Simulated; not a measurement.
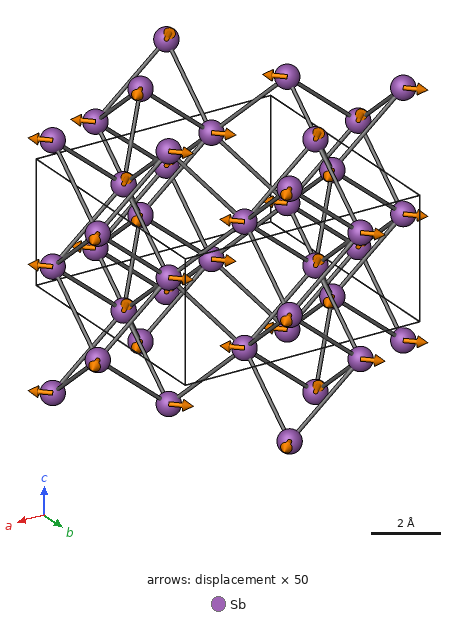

A relaxation of a crystal of Sb (set up in I4/mcm). The starting structure is drawn; orange arrows show the displacements (the part carried along by the change of the cell is left out), 50 times their true length.

Style: ball-and-stick. Shown: the conventional cell (2 times the calculation's cell), from a free direction. Lengths and directions refer to the drawn axes.

The run lets cell and atoms move.

The calculation used Kohn-Sham DFT of a periodic cell, PBEsol, built-in PAW.

Input
```yaml
crystal:
  lattice:
    - [-4.0300106443, 4.0300106443, 2.0254867038]
    - [4.0300106443, -4.0300106443, 2.0254867038]
    - [4.0300106443, 4.0300106443, -2.0254867038]
  atoms:
    - { symbol: Sb, position: [0.65126306, 0.15126306, 0.80252612] }
    - { symbol: Sb, position: [0.15126306, 0.34873694, 0.5] }
    - { symbol: Sb, position: [0.34873694, 0.84873694, 0.19747388] }
    - { symbol: Sb, position: [0.84873694, 0.65126306, 0.5] }
hamiltonian:
  xc: pbesol
  pseudopotentials: { kind: paw }
kpoints:
  mp_grid: { grid: [7, 7, 7] }
scf:
  occupations: { method: fermi_dirac, width: 0.05 }
output:
  forces: true
  stress: true
  eigenvalues: true
relax:
  f_tol: 0.01
  max_steps: 40
  cell: { stress_tol: 0.05, p_target: 5.0 }
```

Launched with:
```bash
dft run input.yaml --threads 2 --pin off --max-ram 5632MiB --backend cpu --events-out ev --progress --plain --runs-dir out
```

Question: What happened in the run?

Answer: The largest moves relative to the cell, 0.015 Å, are those of Sb atoms. The volume changes by −10.1 %, with a = b 8.060 → 7.643 Å (−5.2 %), c 4.051 → 4.050 Å (0.0 %). Near-neighbour distances that change, for instance: Sb–Sb 3.028 → 2.921 Å, Sb–Sb 3.170 → 3.090 Å. Among the angles between lasting bonds that change: Sb–Sb–Sb 84.0° → 87.8°, Sb–Sb–Sb 88.7° → 86.0°, Sb–Sb–Sb 79.4° → 81.9°. The space group stays I4/mcm (No. 140). After 4 accepted moves (6 points after the start) the energy has risen by 38.2 meV per atom. With the target pressure of 5 GPa, the enthalpy E + pV changes by −65.3 meV per atom. The largest force component goes from 0.031 to 0.0031 eV/Å. Pressure: −0.74 GPa at the start and 5.01 GPa at the end. The SCF was repeated twice at an unchanged geometry on a basis and grid sized afresh for the cell, which shifted the energy by 0.7 meV per atom at most. The run took 31 s on 2 threads of Arm Neoverse V2, on a shared host, peak memory 0.52 GiB.
